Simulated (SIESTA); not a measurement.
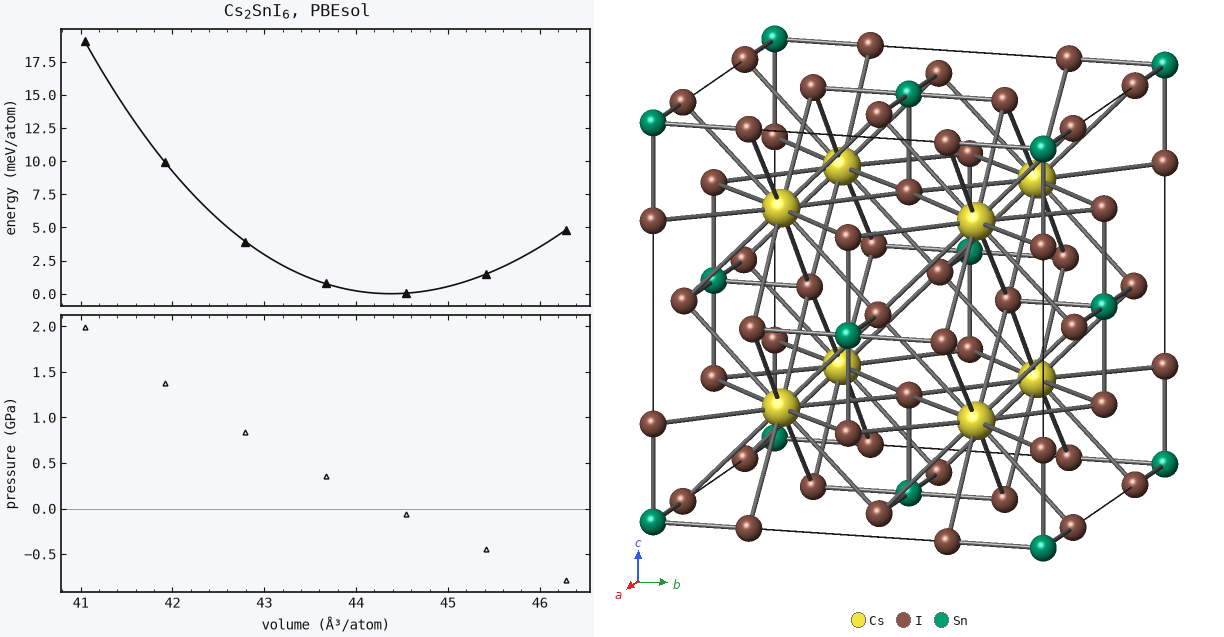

The plot gives the computed energy and pressure against volume for Cs₂SnI₆, space group Fm-3m (No. 225). The conventional cell is drawn beside the plot.

Cell as given: a = 8.222 Å, b = 8.222 Å, c = 8.222 Å, α = 60.00°, β = 60.00°, γ = 60.00°; 9 atoms.

Computed with SIESTA 5.4.2: DFT in numerical atomic orbitals with pseudopotentials, no spin polarisation; energies at scaled volumes of the given cell, shape and fractions fixed, counted from the fit's minimum, third-order Birch-Murnaghan fit. Level: PBEsol.

- k mesh: 3×3×3
- occupations: Fermi–Dirac
- smearing width: 0.05 eV
- potentials: PseudoDojo 0.4 standard, converted to PSML, two zetas on semicore shells
- program settings: basis DZP, mesh cutoff 500 Ry

How stiff is the solid, and where is its volume at rest?

A third-order Birch–Murnaghan fit gives V0 = 44.38 Å³/atom, B0 = 20.6 GPa and B′ = 5.4.

How does the pressure vary with volume?

It falls from 1.99 GPa at volume 41.05 Å³/atom to −0.78 GPa at 46.29 Å³/atom, and changes sign near 44.42 Å³/atom.

Keep in mind: mulliken charges mean little with such far-reaching orbitals; the atomic fractions, and in a volume scan the shape, are frozen while scaling, which makes layered, chain and framework solids too stiff.

The PBEsol equation of state behind this (9 atoms in its input) took 6.8 min on one thread of Arm Neoverse V2. The host was shared, so the time is rough.
